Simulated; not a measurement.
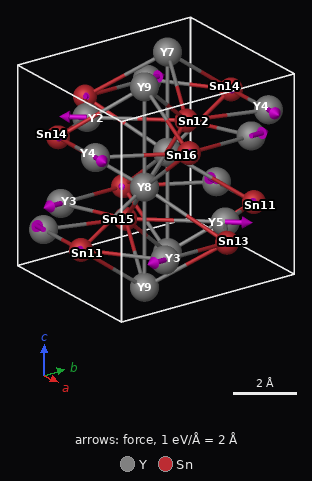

Starting geometry of a crystal of Y$_{5}$Sn$_{3}$ (built on the database_193 type) (coarse preliminary run) with the computed forces as purple arrows. A ball-and-stick model of the cell of the calculation, seen slightly off an axis.

Case: structure reported for this formula (P6_3/mcm, No. 193).

Theory: DFT PBE, scalar-relativistic, plane waves, PAW. Set-up: plane-wave cutoff 420 eV; k-point mesh 3 × 3 × 4; occupations gaussian; smearing width 0.1 eV; no spin polarisation; cell and atoms relaxed; force threshold 0.04 eV/Å; at most 70 steps.

Is this structure relaxed? If not, where do the atoms go?

It isn't relaxed: the largest force vector, on Y atoms, is 0.45 eV/Å. The atoms end up moving mostly along the starting forces (cosine between the two patterns 0.98). The energy falls by 13.7 meV per atom in 3 accepted moves (4 points after the start). The largest force component goes from 0.45 to 0.0099 eV/Å. The pressure goes from 1.99 to 0.04 GPa. At 1 point the geometry stayed and the basis and grid were re-selected for the new cell (energy shift of less than 0.05 meV per atom at most each time). The largest moves relative to the cell, 0.096 Å, are those of Y atoms. By element the largest moves are Y 0.096 Å, Sn 0.041 Å. The volume changes by +2.3 %, with a = b 8.902 → 8.973 Å (+0.8 %), c 6.536 → 6.577 Å (+0.6 %). Some distances before and after: Sn–Y 3.205 → 3.285 Å, Sn–Y 3.046 → 3.090 Å, Y–Y 3.268 → 3.289 Å, Sn–Y 3.199 → 3.211 Å. Bond angles that change, for instance: Sn–Y–Sn 161.5° → 166.0°, Sn–Y–Sn 99.2° → 97.0°. The space group stays P6_3/mcm (No. 193).

Cost: the PBE cell relaxation behind this (16 atoms in its input) took 88 s on one thread of Intel Xeon 6975P-C (Granite Rapids), with a peak memory of 0.94 GiB. Launch command: `dft run input.yaml --threads 1 --pin off --max-ram 2560MiB --backend cpu --events-out ev --progress --plain --runs-dir out`. The host was shared, and the program was a development build.
